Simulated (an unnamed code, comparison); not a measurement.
System: FeP (MnP-type orthorhombic), space group Pnma (No. 62).

Method: density functional and related methods for the ideal system with static nuclei, beside a published experiment (unnamed code).

```tsv
setting	value
method	PBE without spin polarisation
wave cutoff	420 eV
k mesh	8x12x6
```

The measurement: powder X-ray diffraction; powder.

What does the calculation give for the comparison of calculated and measured values of the lattice constant? The cases: a; b; c.

The mean deviation, computed less measured, is −0.056 Å and the mean absolute deviation 0.056 Å; every computed value is too low. The largest miss is that of a: 5.129 computed against 5.203 Å measured. The values, computed (measured): a 5.129 (5.203); b 3.052 (3.108); c 5.763 (5.802).

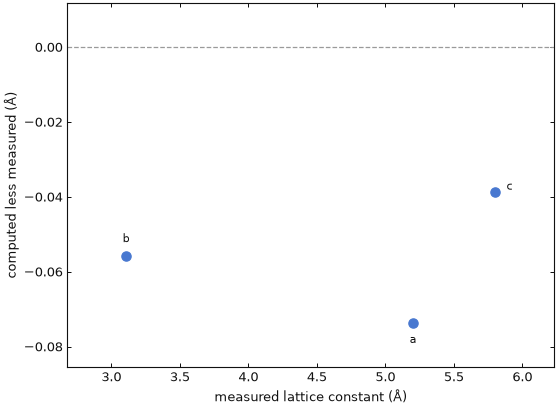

The deviations are plotted against the measured values.

Keep in mind: about the measurement of a: measurement temperature not stated; same axis in the same Pnma setting; measured at an unstated temperature, computed for static nuclei; about the measurement of b: measurement temperature not stated; same axis in the same Pnma setting; measured at an unstated temperature, computed for static nuclei; about the measurement of c: measurement temperature not stated; same axis in the same Pnma setting; measured at an unstated temperature, computed for static nuclei.

Notes kept with the whole set of runs made for this paper; some concern runs or levels that aren't shown here:
- the PBE run may lie on a higher electronic state than the lowest, so its differences and fits are less sure
- the r2SCAN run may lie on a higher electronic state than the lowest, so its differences and fits are less sure
- the PBE (300 eV and coarse mesh) run may lie on a higher electronic state than the lowest, so its differences and fits are less sure
- Runs in an order other than the parallel one start from the cell relaxed with parallel moments.
- Several PBE (300 eV and coarse mesh) runs start on purpose from the saved state of the run before and warn of a different spin seed; their moments stay within 0.005 μB of the ground state's.
- Several PBE runs start on purpose from the saved state of the run before and warn of a different spin seed; their moments stay within 0.005 μB of the ground state's.
- Several r2SCAN runs start on purpose from the saved state of the run before and warn of a different spin seed; their moments stay within 0.005 μB of the ground state's.
- The PBE (300 eV and coarse mesh) energy-volume fit is poor and is not used.

Run times: 4 of the runs behind this (unnamed code; inputs of 8 atoms) took 2.3 to 12 min of wall time each, on 2 to 4 threads of various Arm Neoverse and Intel Xeon processors. Of these: PBE cell relaxation, 2.3 min on 4 threads; r2SCAN cell relaxation, 12 min on 4 threads. Launch command of the longest: `dft run input.yaml --threads 4 --pin off --max-ram 10240MiB --backend cpu --events-out ev --progress --plain --runs-dir out`. This isn't a like-for-like benchmark. The hosts were shared with other jobs. The unnamed code was a development build.
